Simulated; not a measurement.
Read the following structure.

```
Se In
1.0
     4.49656    0.00000    0.00000
    -2.11030    5.93220    0.00000
     0.00000    0.00000   25.44938
Se In
6 6
Direct
  0.44103 0.85301 0.29470
  0.78739 0.63369 0.40049
  0.55523 0.09636 0.44711
  0.90160 0.87704 0.55289
  0.66944 0.33971 0.59951
  0.01580 0.12039 0.70530
  0.08172 0.44562 0.33005
  0.14670 0.04108 0.36514
  0.19593 0.68897 0.48245
  0.26090 0.28443 0.51755
  0.31013 0.93232 0.63486
  0.37511 0.52778 0.66995
```

> Before looking at a picture, describe the arrangement of atoms.

Formula: InSe. The cell has 12 atoms, namely 6 In, 6 Se. In takes three kinds of site: two a cell with two Se and one In (2.69 to 2.72 Å to Se, 2.81 Å to In); two a cell with three Se and one In (2.69 to 2.72 Å to Se, 2.81 Å to In); two a cell with three Se and one In (2.69 to 2.72 Å to Se, 2.81 Å to In). Se takes three kinds of site: two a cell with two In in a bent arrangement at 2.69 to 2.72 Å; two a cell with three In in a trigonal pyramidal arrangement at 2.69 to 2.72 Å; two a cell with three In in a trigonal pyramidal arrangement at 2.69 to 2.72 Å. The bonds build InSe chains along [010].

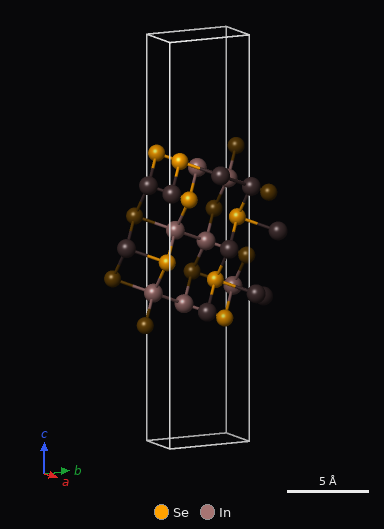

The structure above is drawn in ball-and-stick style and viewed slightly off an axis. The parallelepiped is the simulation cell. Bonded neighbours in the next cells are drawn too, in fainter colours. Colours: indium brown, selenium orange.

The structure comes from a structure based on an entry of the Crystallography Open Database, from which, or from its relaxed cell, a slab was cut. Earlier steps of the study may have refined or changed the cell and positions. It went into a calculation with the program.

At this level of theory the cell isn't at rest (forces up to 1.1 eV/Å), so its distances can differ from those at equilibrium, the more so the softer the solid.

Cost: a run of the PBE+D3(BJ) single point behind this (12 atoms in its input) needed 4.6 min (wall time) on one thread of Arm Neoverse V2, with a peak memory of 1.5 GiB. Launch command: `dft run input.yaml --threads 1 --pin off --max-ram 2560MiB --backend cpu --events-out ev --progress --plain --runs-dir out`. The host was shared with other jobs. The program was a development build.
